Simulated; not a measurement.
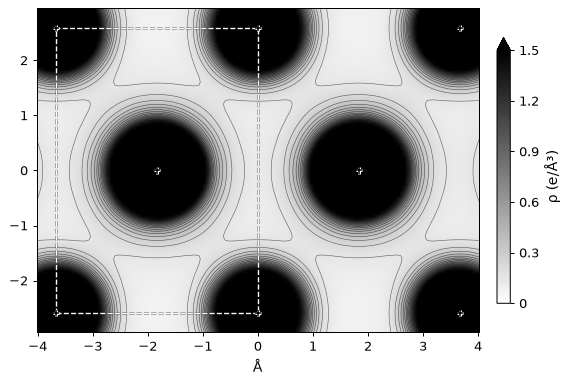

The valence charge density (pseudo) on a plane through atoms (crosses mark nuclei in the plane).

Computed with an electronic-structure code, DFT, PBEsol, PAW with the program's default frozen-core files, scalar-relativistic; relaxation of cell and atoms.

Candidates:
A. YHg, a = 3.67 Å, b = 3.67 Å, c = 3.67 Å, α = 90.00°, β = 90.00°, γ = 90.00°. Space group Pm-3m; computed without spin polarisation.
B. InAs, a = 6.09 Å, b = 6.09 Å, c = 6.09 Å, α = 90.00°, β = 90.00°, γ = 90.00°. Space group F-43m.
C. Pt, a = 3.86 Å, b = 3.86 Å, c = 3.86 Å, α = 90.00°, β = 90.00°, γ = 90.00°. Space group Fm-3m; computed pressure about 15 GPa in this cell.

Question: Which candidate gave the map?

Answer: Candidate A: YHg on the (11̄0) plane of the conventional cell, which holds Y and Hg. Y–Hg (3.17 Å): the density is about 0.17 e/Å³ at the midpoint.

Time and hardware: 3 timed runs behind this (PBEsol relaxation) needed 5.8 to 33 s of wall time each, on one thread of Intel Xeon 6975P-C (Granite Rapids). The hosts were shared with other jobs. The program was a development build.
